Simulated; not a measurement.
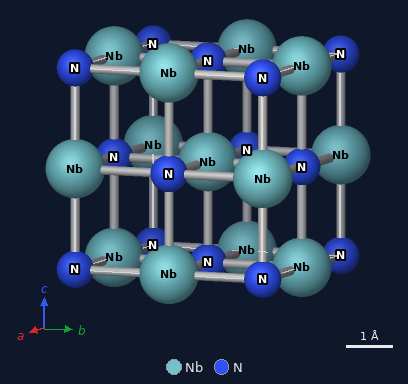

We look at a ball-and-stick model of the crystal slightly off an axis. The conventional unit cell is outlined; an atom on or near a face, edge or corner is repeated at each equivalent position. Cell: a = 4.42 Å, b = 4.42 Å, c = 4.42 Å, α = 90.00°, β = 90.00°, γ = 90.00°.

Starting structure: a structure as deposited in the Crystallography Open Database. Earlier steps of the study may have refined or changed the cell and positions. A calculation with the program used it as input.

Explain the picture.

It has the composition NbN. The symmetry is that of Fm-3m (No. 225), on a face-centred cubic lattice. Its structure type: rock salt (NaCl type). The cell holds 8 atoms (4 Nb, 4 N), Z = 4. Nb bonds to six N in an octahedral arrangement at about 2.2 Å. The neighbours of N are six Nb in an octahedral arrangement at about 2.2 Å. Not all metal-metal contacts are counted. The bonds build a three-dimensional framework.

The calculation used an electronic-structure code, DFT PBE, scalar-relativistic, plane waves, PAW, with a kinetic-energy cutoff of 420 eV, k-points about 0.15 Å⁻¹ apart, Gaussian smearing of 0.1 eV, no spin polarisation.

Classify it as metallic or gapped, with the value.

A metal: bands cross the Fermi level.

List the Bader charges.

Nb +1.76 e; N -1.76 e.

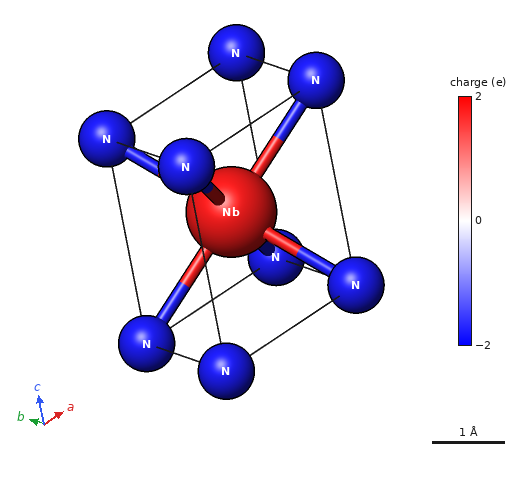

The atoms coloured by those charges. The run's cell of 2 atoms is drawn, so axes and origin can differ from the first picture.

Is this an equilibrium geometry for the method given?

Yes. All forces vanish to within 0.01 eV/Å. The pressure is 0.0 GPa, close to zero.

Timing: a run of the PBE single point behind this (2 atoms in its input) needed 17 s (wall time) on one thread of Arm Neoverse V1. Launch command: `dft run input.yaml --threads 1 --pin off --max-ram 2560MiB --backend cpu --events-out ev --progress --plain --runs-dir out`. The host was shared, so the time is rough. The program was a development build.
